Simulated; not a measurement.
Ga: several calculations on one system

Part 1: A change

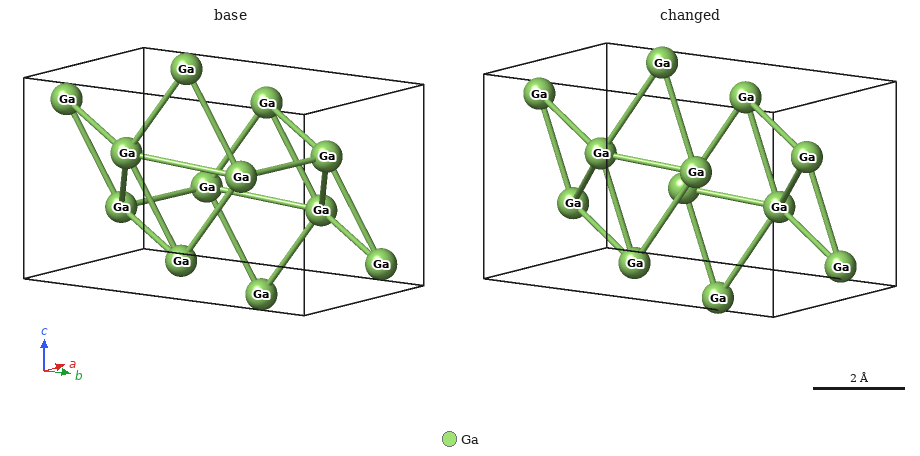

Left: a symmetric starting cell of Ga. Right: the same structure after one change, at the same scale. The picture is a ball-and-stick view of the conventional cell (2 times the calculation's cell), seen from a free direction. Lengths and directions refer to the drawn axes.

Level of theory: DFT PBEsol, scalar-relativistic, plane waves, PAW. (plane-wave cutoff 420 eV; k-point mesh 12 × 12 × 10; occupations gaussian; smearing width 0.1 eV; no spin polarisation)

### Which change leads from the left to the right?

The cell is strained by +3.8 % along [1 −1 0], +2.8 % along [3 1 0], +1.8 % along c (volume +8.6 %) and atoms are displaced by 0.26 Å relative to the cell. No relaxation follows. The starting cell wasn't computed here and needn't be at equilibrium, so the pressure needn't be due to the change alone.

### What does the change do?

The pressure is 0.4 GPa (not all of it need come from the change, since the unchanged cell can be under pressure at this level too). The principal stresses (compression positive) are 5.2 GPa roughly along a, 1.8 GPa along c, −5.8 GPa along [1 −2 0]. The largest forces, 1.7 eV/Å, act on 4 Ga atoms of the calculation's cell. The forces point straight back along the displacements (cosine −1.00). Near-neighbour distances before and after: Ga–Ga 2.437 → 2.918 Å, Ga–Ga 2.795 → 2.410 to 2.893 Å, Ga–Ga 2.736 → 2.873 Å, Ga–Ga 2.706 → 2.571 Å. The space group (tolerance 0.01 Å) goes from Cmce (No. 64) to P2_1/c (No. 14).

Part 2: Distortion

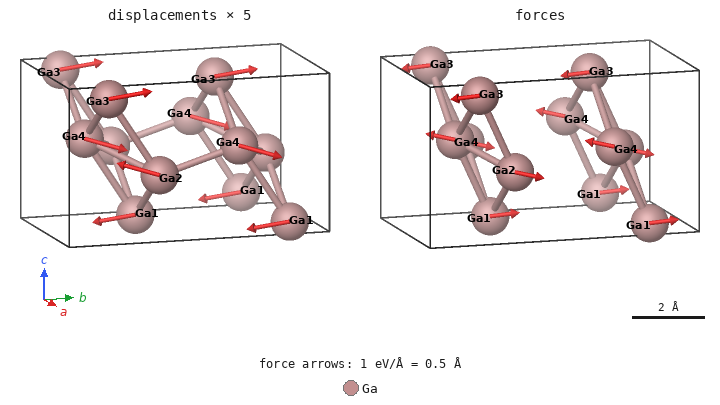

Left: a symmetric starting cell of Ga, with red arrows for the displacements applied to it (without the part that the change of the cell carries along). Right: the displaced structure with the computed forces. Besides, the cell is strained by +3.8 % along [1 −1 0], +2.8 % along [3 1 0], +1.8 % along c (volume +8.6 %). The picture is a ball-and-stick view of the conventional cell (2 times the calculation's cell), seen slightly off an axis. Lengths and directions refer to the drawn axes.

These are results of an electronic-structure code, DFT PBEsol, scalar-relativistic, plane waves, PAW, not measurements. (plane-wave cutoff 420 eV; k-point mesh 12 × 12 × 10; occupations gaussian; smearing width 0.1 eV; no spin polarisation)

**Describe the distortion and the response.**

Atoms are displaced by 0.26 Å relative to the cell: Ga4 0.26 Å along [2 2 −1]. No relaxation follows. The starting cell wasn't computed here and needn't be at equilibrium, so the pressure needn't be due to the change alone. Some distances before and after: Ga–Ga 2.437 → 2.918 Å, Ga–Ga 2.795 → 2.410 to 2.893 Å, Ga–Ga 2.736 → 2.873 Å, Ga–Ga 2.706 → 2.571 Å. The space group (tolerance 0.01 Å) goes from Cmce (No. 64) to P2_1/c (No. 14). The pressure is 0.4 GPa (not all of it need come from the change, since the unchanged cell can be under pressure at this level too). The principal stresses (compression positive) are 5.2 GPa roughly along a, 1.8 GPa along c, −5.8 GPa along [1 −2 0]. The largest forces, 1.7 eV/Å, act on Ga1, Ga2, Ga3 and Ga4; on Ga3 it points along [−3 −3 −1]. The forces point straight back along the displacements (cosine −1.00).

Part 3: Distortion

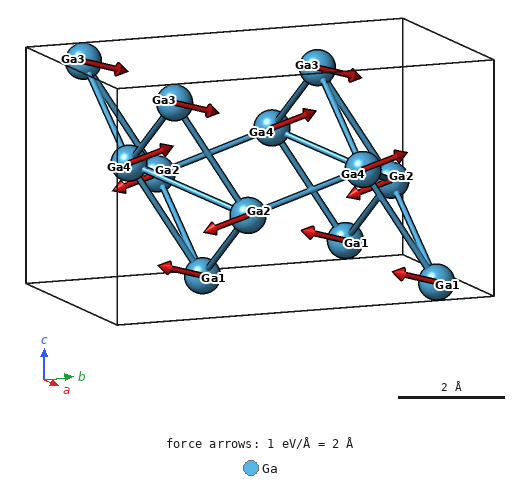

A changed version of a symmetric starting cell of Ga, with the computed forces as red arrows. Besides, all lengths are scaled by +1.1 % (volume +3.3 %). Style: ball-and-stick. Shown: the conventional cell (2 times the calculation's cell), slightly off an axis. Lengths and directions refer to the drawn axes.

These are results of an electronic-structure code, DFT r2SCAN, scalar-relativistic, plane waves, PAW, not measurements. Set-up: plane-wave cutoff 500 eV; k-point mesh 12 × 12 × 10; occupations gaussian; smearing width 0.1 eV; no spin polarisation.

Question: Describe the distortion and the response.

Answer: The atoms keep their fractional coordinates. No relaxation follows. The starting cell wasn't computed here and needn't be at equilibrium, so the pressure needn't be due to the change alone. The pressure is −2.6 GPa (not all of it need come from the change, since the unchanged cell can be under pressure at this level too). The principal stresses (compression positive) are −1.6 GPa along b, −2.8 GPa along c, −3.3 GPa along a. The largest forces, 0.48 eV/Å, act on Ga1, Ga2, Ga3 and Ga4; on Ga1 it points along [0 −2 1]. Some distances before and after: Ga–Ga 2.795 → 2.826 Å, Ga–Ga 2.736 → 2.766 Å, Ga–Ga 2.706 → 2.736 Å, Ga–Ga 2.437 → 2.464 Å. The space group stays Cmce (No. 64).

Wall times with 4 atoms in the input: PBEsol single point, 45 s; r2SCAN single point, 61 s. They ran on one thread (processor not recorded). Launch command: `dft run input.yaml --threads 1 --pin off --max-ram 1331MiB --backend cpu --events-out ev --progress --plain --runs-dir out`. Each time covers all that its run computed. The program was a development build.
